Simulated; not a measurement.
The structure in question:

```
Hf N
1.0
     3.64522    0.00000    0.00000
     0.00000    3.64522    0.00000
     0.00000    0.00000    4.66416
Hf N
2 2
Direct
  0.00000 0.00000 0.00000
  0.50000 0.50000 0.50000
  0.50000 0.00000 0.25000
  0.00000 0.50000 0.75000
```

Q: Interpret the file: composition, symmetry and coordination.

A: Its composition is HfN. The lattice is body-centred tetragonal and the space group I-4m2 (No. 119). The cell holds 4 atoms (2 Hf, 2 N), Z = 2. Hf is linked to four N in a tetrahedral arrangement at 2.16 Å. Around each N lie four Hf in a tetrahedral arrangement at 2.16 Å. Some metal-metal contacts may not be counted. The bonds build a three-dimensional framework.

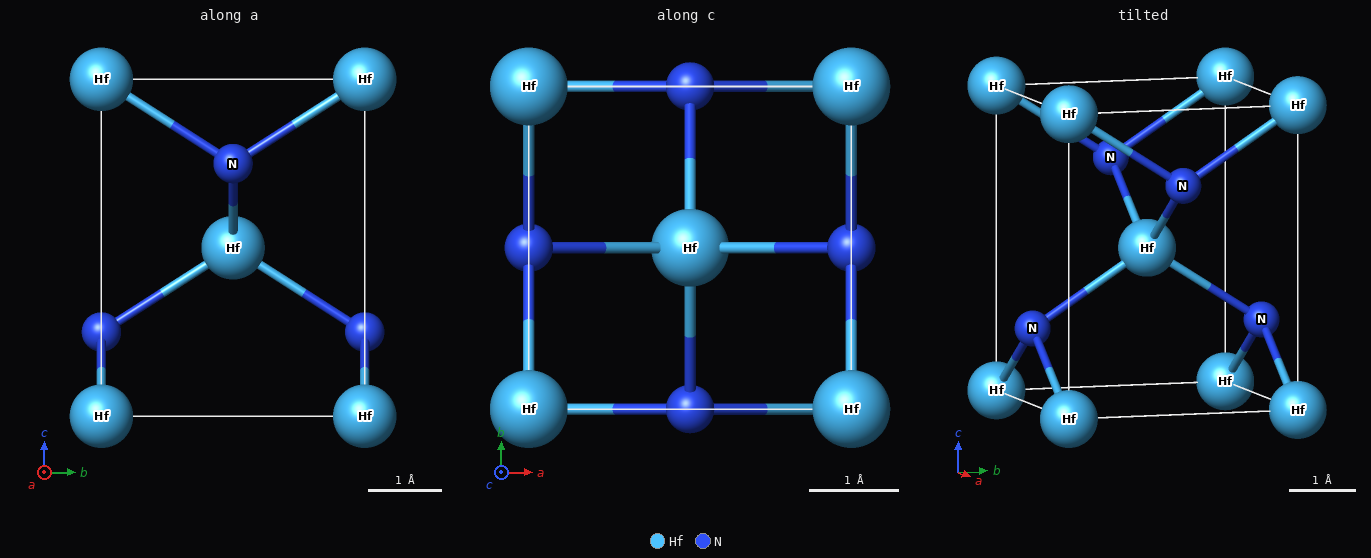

Ball-and-stick drawing of the structure, looking along the a axis, along the c axis and slightly off an axis. The frame is the conventional unit cell; atoms at its boundary are shown with their periodic copies.

It derives from a structure listed in the Materials Project. The cell was then strained or its atoms displaced on purpose. It was run through an electronic-structure code as a DFT input.

At this level of theory the cell isn't at rest (stretched, at -11 GPa), so its distances can differ from those at equilibrium, the more so the softer the solid.

Time and hardware: the r2SCAN single point behind this (2 atoms in its input) took 1.8 min of wall time on one thread of AMD EPYC (Zen 3), with a peak memory of 0.65 GiB. The command was `dft run input.yaml --threads 1 --pin off --max-ram 2560MiB --backend cpu --events-out ev --progress --plain --runs-dir out`. The host was shared, and the program was a development build.
